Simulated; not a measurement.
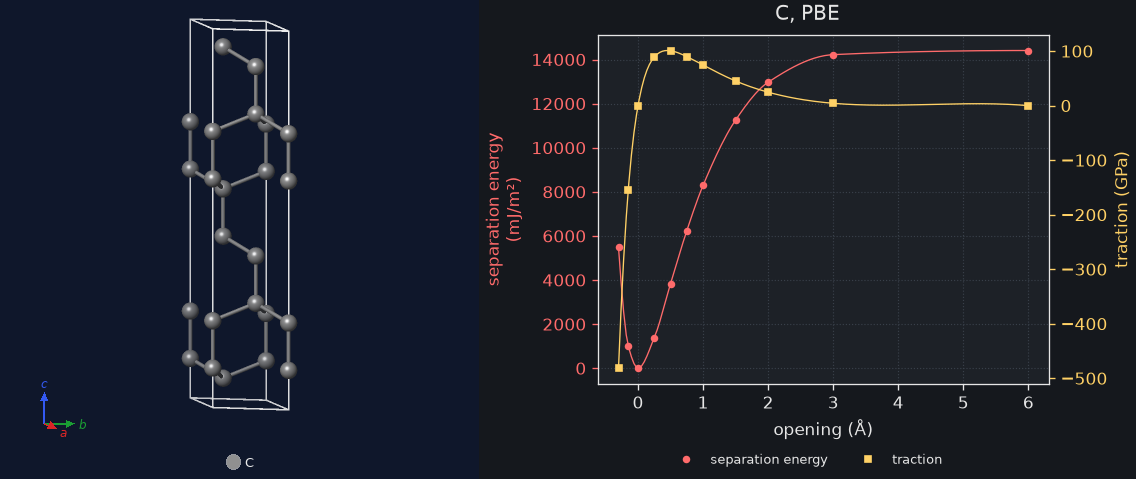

How it was computed, with an electronic-structure code: rigid opening of a crystal across a plane by lengthening cell vector c along the normal, one cut a cell, unrelaxed, by plane-wave density functional theory with PAW datasets, free energies less that of the undisturbed cell; scalar-relativistic. Level: PBE, no spin polarisation.

wave cutoff 420 eV; k mesh 10×10×2; occupations Gaussian; smearing width 0.05 eV; k shift (0, 0, 0) (mesh steps); start relaxed; height of the cut 0 (fraction of cell vector c).

The given structure:
```xyz
12
Lattice="1.7857 -1.7857 0.0000 1.7857 0.0000 -1.7857 7.1430 7.1430 7.1430" Properties=species:S:1:pos:R:3 pbc="T T T"
C     4.3158    0.7443    0.7443
C     0.7443    0.7443    0.7443
C     4.3158    2.5300    2.5300
C     7.8872    4.3158    4.3158
C     7.8872    2.5300    2.5300
C     7.8872    6.1015    6.1015
C     5.2086    1.6372    1.6372
C     5.2086   -0.1486   -0.1486
C     5.2086    3.4229    3.4229
C     8.7801    5.2086    5.2086
C     5.2086    5.2086    5.2086
C     1.6372   -0.1486   -0.1486
```

Separation energy and traction against opening for C, space group Fd-3m (No. 227). The cell is drawn beside the plot.

The energy levels off at about 14400 mJ/m², the work of separating the two rigid halves, or 7200 mJ/m² for each new face on average. The energy rises on both sides of the starting structure, which is therefore the lowest of these points. The separation energy is 5479.8 mJ/m² at opening −0.30 Å and 14408.4 mJ/m² at 6.00 Å; the lowest computed point is at opening 0.00 Å (0.0 mJ/m²), and no other minimum shows. The traction goes from −482 GPa at opening −0.30 Å to 0 GPa at 6.00 Å, not monotonically, with a high of 101 GPa at 0.50 Å. The greatest sampled traction is 101 GPa.

Limits of the calculation: gap closes along the scan on a mesh chosen for the insulator.

Cost: 11 of the runs behind this (PBE single point; inputs of 12 atoms) took 0.94 to 2.8 s of wall time each (median 1.1 s), on 2 threads of Intel Xeon 6975P-C (Granite Rapids). Launch command: `dft run input.yaml --threads 2 --pin off --max-ram 5120MiB --backend cpu --events-out ev --progress --plain --runs-dir out`. The hosts were shared, and the program was a development build.
